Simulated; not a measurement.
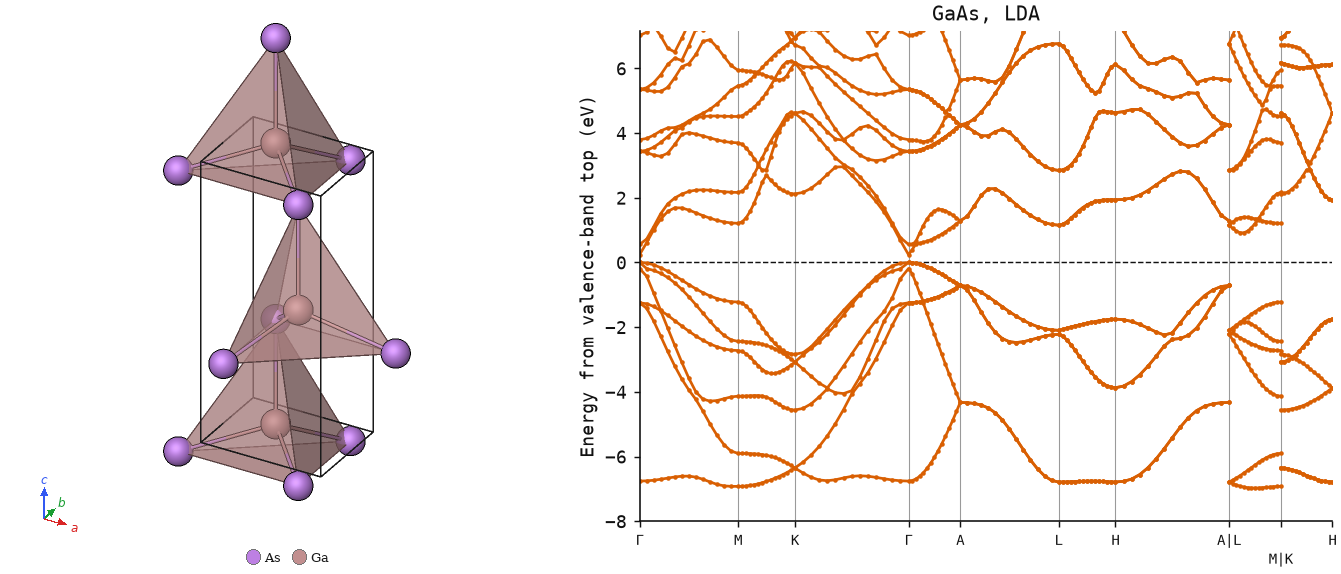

Band structure, beside the structure. Energies are counted from the top of the valence band.

System: wurtzite GaAs, space group P6_3mc (No. 186), 4 atoms in the cell; a = 3.994 Å, c = 6.586 Å (hexagonal axes).

Method: LDA, built-in PAW, no spin polarisation, no spin-orbit coupling, 8×8×4 k mesh, 420 eV cutoff, Fermi-Dirac smearing of 0.05 eV.

**Metal, semiconductor or insulator, and what is the gap?**

A semiconductor. The gap along this path is 0.24 eV and direct: both edges lie at Γ.

**How many bands meet at the valence-band top?**

Two bands meet at the valence-band top at Γ: it is doubly degenerate (spin aside). The next level lies only 0.19 eV lower.

**What are the direct gaps at M, H and A?**

The direct gaps are 2.43 eV at M, 3.69 eV at H and 2.00 eV at A.

Spin-orbit coupling is left out, which matters for As. The PAW data sets were made with another functional. LDA, GGA and most meta-GGA functionals understate gaps. The usual form of GaAs is zincblende.

Time and hardware: a run of the LDA band structure behind this (4 atoms in its input) took 24 s on one thread of Intel Xeon at 2.3 GHz, with a peak memory of 0.48 GiB. The host was shared with other jobs. The program was a development build.
